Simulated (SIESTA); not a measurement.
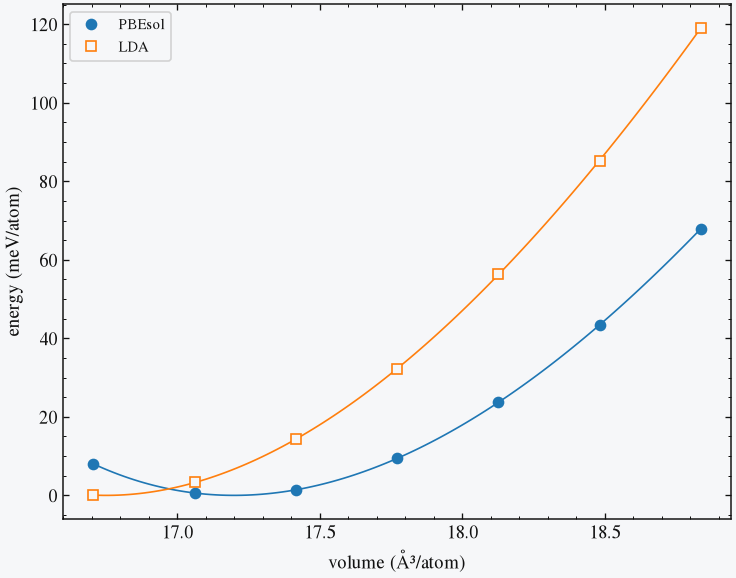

Plotted: energy against volume, with one curve for each functional, for Au (space group P6_3/mmc).

Computed with SIESTA 5.4.2: DFT in numerical atomic orbitals with pseudopotentials, no spin polarisation; energies at scaled volumes of the given cell, shape and fractions fixed, counted from the fit's minimum, third-order Birch-Murnaghan fit. All runs: no spin polarisation.

k mesh 11×11×6; occupations Fermi–Dirac; smearing width 0.05 eV; potentials PseudoDojo 0.4 standard, converted to PSML, two zetas on semicore shells.

### Order the curves by fitted equilibrium volume, smallest first.

LDA 16.750, PBEsol 17.199 Å³/atom.

### Order the curves by fitted bulk modulus, smallest first.

PBEsol 170.2, LDA 188.5 GPa.

Limits of the calculation: the fit and the printed pressures may not fully agree, or the minimum may lie near the end of the range (LDA); mulliken charges mean little with such far-reaching orbitals; short basis over semicore shells; spin-orbit coupling left out, heavy elements; the atomic fractions, and in a volume scan the shape, are frozen while scaling, which makes layered, chain and framework solids too stiff.

Timing: 16 timed runs behind this (inputs of 2 atoms) took 27 s to 5.5 min of wall time each (median 44 s), on one thread of Arm Neoverse V2 or Intel Xeon Platinum 8259CL (Skylake/Cascade Lake). The hosts were shared, so the times are rough.
